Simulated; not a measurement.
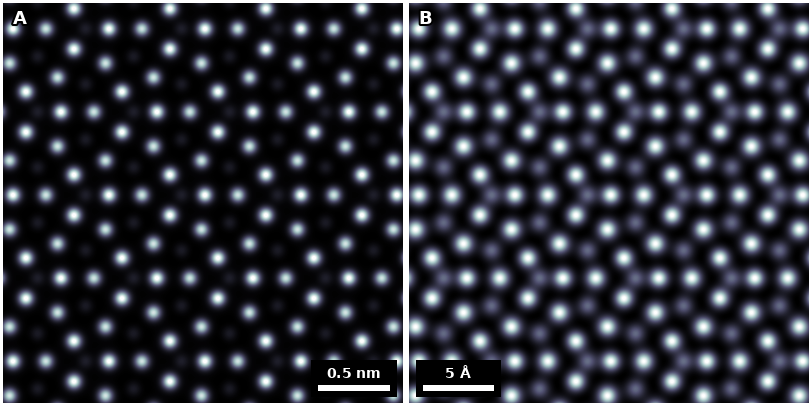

Two simulated images of the same area of ZrSiRu (P-62m, No. 189) along [001], with a probe of 0.83 Å. One is incoherent Z contrast (Z^1.8 per atom), the other the projected potential of neutral atoms blurred by the probe (iDPC-like, thin sample). Brightness is counted from the darkest point of the image. Structure used: the geometry relaxed at fixed volume with DFT r2SCAN, scalar-relativistic, plane waves, PAW.

### Which panel is which, and how can one tell?

A is the Z-contrast image and B the potential image. The columns of 1 Si per repeat reach about 12 % of the brightest peak (1 Ru) in A but about 45 % in B, mainly since the potential grows much more slowly with atomic number.

Run time: a run of the r2SCAN fixed-volume relaxation behind this (9 atoms in its input) needed 1.7 min on 2 threads of Intel Xeon Platinum 8488C (Sapphire Rapids), with a peak memory of 0.95 GiB. The host was shared, and the program was a development build.
